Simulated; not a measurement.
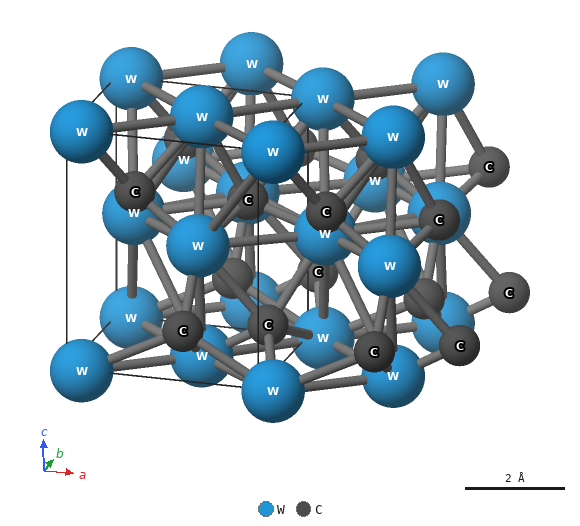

This is the input geometry for a relaxation of solid WC (set up in P1). The picture is a ball-and-stick view of the cell of the calculation, reduced to other axes, repeated 2 × 2 × 1 with one cell outlined, seen slightly off an axis. Lengths and directions refer to the drawn axes.

Case: all atoms moved at random, sigma 0.25 Å for each component, cell strained at random, sigma 0.01; relaxed back.

Level of theory: DFT PBE, scalar-relativistic, plane waves, PAW.

The input:
```yaml
crystal:
  lattice:
    - [-1.4605231524, -2.5342845994, 2.8262119545]
    - [1.4981699146, 2.4854496674, 2.8021273145]
    - [-4.3683118872, 2.4696098192, -0.0506767812]
  atoms:
    - { symbol: W, position: [0.7315108925, 0.384255311, 0.4937742407] }
    - { symbol: W, position: [-0.0182351916, -0.0731921475, 0.006996352] }
    - { symbol: W, position: [0.5325460162, 0.4160578033, 0.0003731977] }
    - { symbol: W, position: [0.3092532464, 0.8283735225, 0.4892773465] }
    - { symbol: C, position: [0.6822073568, 0.7263523372, 0.3073308885] }
    - { symbol: C, position: [-0.0612690309, 0.4091753272, 0.8074909125] }
    - { symbol: C, position: [0.5374981521, 0.0691984965, 0.8416806067] }
    - { symbol: C, position: [0.2864885584, 0.2397793498, 0.3864097886] }
basis:
  ecutwfc: 420
kpoints:
  mp_grid: { grid: [8, 8, 8] }
hamiltonian:
  xc: pbe
scf:
  occupations: { method: gaussian, width: 0.15 }
output:
  forces: true
  stress: true
  eigenvalues: true
  write_density: true
  write_potential: true
  elf: true
  volumetric_format: npy
relax:
  adjacent_minimum: "off"
  f_tol: 0.01
  max_steps: 80
```

Run as
```bash
dft run input.yaml --threads 2 --pin off --max-ram 5120MiB --backend cpu --events-out ev --progress --plain --runs-dir out
```

### What does the optimiser find from here?

The atom that moves furthest is W1 (0.55 Å roughly along +a). By element the largest moves are W 0.55 Å, C 0.45 Å. The lattice vectors keep their values. Among the contacts that change: C6–C7 2.105 → 2.814 Å, W1–C5 2.791 → 2.167 Å, W3–C7 1.592 → 2.166 Å, W3–C7 (another image) 2.773 → 2.198 Å. New bonds form: W1–C5 (2.79 → 2.17 Å), W3–C7 (2.77 → 2.20 Å), W4–C5 (2.72 → 2.19 Å), W4–C6 (2.77 → 2.21 Å). Bond angles that change, for instance: W1–C6–W2 114.8° → 84.1°, W3–C5–W4 105.7° → 82.4°, W1–C8–W4 103.8° → 82.9°. The space group stays P1 (No. 1). The energy falls by 16.856 eV per cell of the calculation in 4 accepted moves (5 points after the start). Largest force component: 20 eV/Å at the start, 0.0089 eV/Å at the end. 1 step only repeated the SCF at the same geometry. Cost: 5.5 min on 2 threads of Arm Neoverse V2 (shared host), peak memory 0.87 GiB.

The end point in the same view:

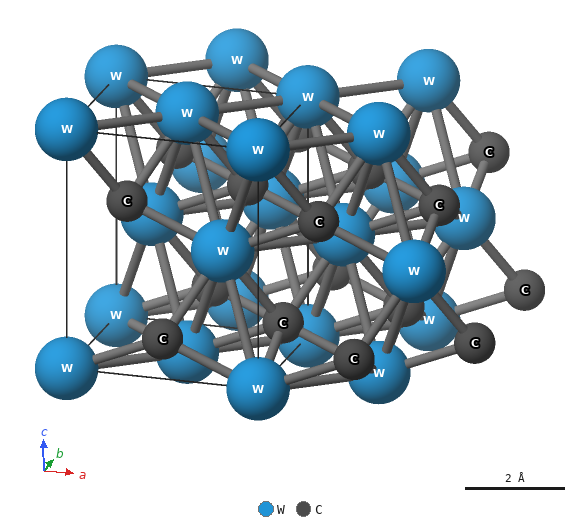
